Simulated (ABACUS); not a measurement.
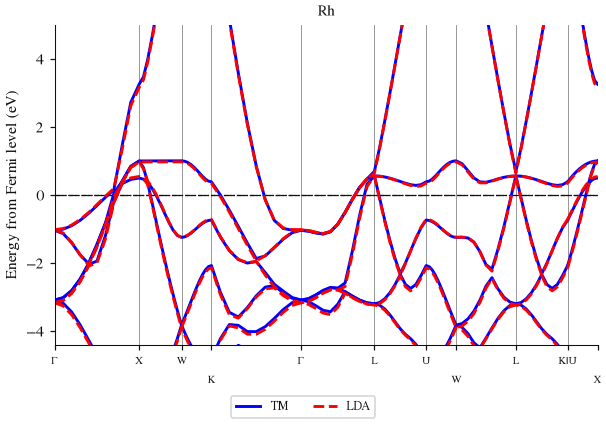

Band structures of fcc Rh, space group Fm-3m (No. 225), 1 atom in the primitive cell (cubic a = 3.796 Å), by two methods on the same cell. Each is counted from its own Fermi level.

> How do the methods compare?

Both give a metal. Levels within 1 eV of the Fermi level differ by 0.03 eV on average and by 0.11 eV at most (between Γ and X).

Settings. TM: SG15 ONCV 1.2 PBE, no spin polarisation, no spin-orbit coupling, 1401 eV cutoff, Fermi-Dirac smearing of 0.05 eV (ABACUS). LDA: PseudoDojo NC SR 0.4.1 LDA stringent, no spin polarisation, no spin-orbit coupling, 1211 eV cutoff, Fermi-Dirac smearing of 0.05 eV (ABACUS 3.10.1).

The density is read from an earlier self-consistent run, whose mesh may be coarse. TM: the potentials were made for another functional.

Of two timed runs behind this, the shorter needed 3 s of wall time and the longer 15 s, on 4 MPI ranks of Intel Xeon Platinum 8488C (Sapphire Rapids). Among them: TM band structure, 15 s. The hosts were shared with other jobs.
